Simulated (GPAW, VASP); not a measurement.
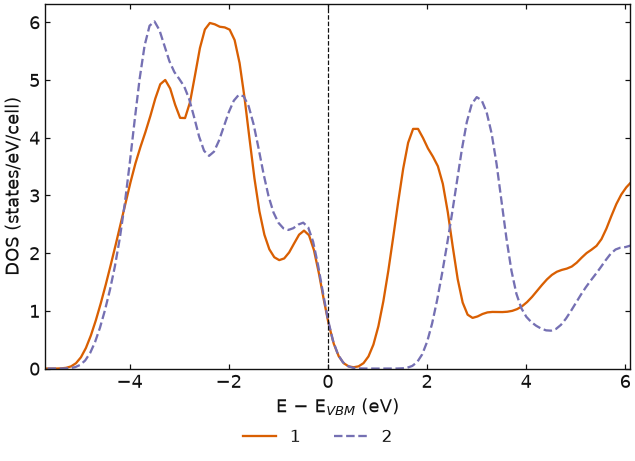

Total densities of states of CdI2-type MnI$_{2}$, space group P-3m1, 3 atoms in the cell (a = 4.160 Å, c = 6.820 Å (hexagonal axes)), by two methods on the same cell. The DOS curves are built from the levels of the k mesh with Gaussians 0.55 eV wide, which also blur the band edges; ripples of that width can come from the mesh. Each is counted from its own valence-band top.

**Which curve is which? The methods: PBEsol (GPAW), r2SCAN (VASP).**

1 is PBEsol (GPAW); 2 is r2SCAN (VASP). PBEsol (GPAW) gives a gap of 1.11 eV and r2SCAN (VASP) gives a gap of 2.13 eV.

Settings. PBEsol (GPAW): PAW data sets generated in the run's folder for this functional, collinear spin, ferromagnetic start, no spin-orbit coupling, 7×7×4 k mesh, 600 eV cutoff, Fermi-Dirac smearing of 0.05 eV (GPAW 26.7.0). r2SCAN (VASP): VASP PAW PBE potentials, release 64 (I, Mn_pv), collinear spin, ferromagnetic start, no spin-orbit coupling, 9×9×5 k mesh, 900 eV cutoff, Gaussian smearing of 0.02 eV (VASP 6.6.1).

Gaps are the smallest over all k points computed. The two runs differ in program as well. The run ends ferromagnetic, with 5.00 μB a cell. An odd mesh through Γ misses points on the zone boundary, where band edges often lie. The cell's inner coordinates are idealised or old. Spin-orbit coupling is left out, which matters for I. The magnetic state is the one that this start led to; another may lie lower. LDA, GGA and most meta-GGA functionals understate gaps. r2SCAN (VASP): the PAW data sets were made with another functional.

Wall times: PBEsol single point in GPAW, 81 s on one thread of Arm Neoverse V2. Each time covers all that its run computed. The hosts were shared with other jobs.
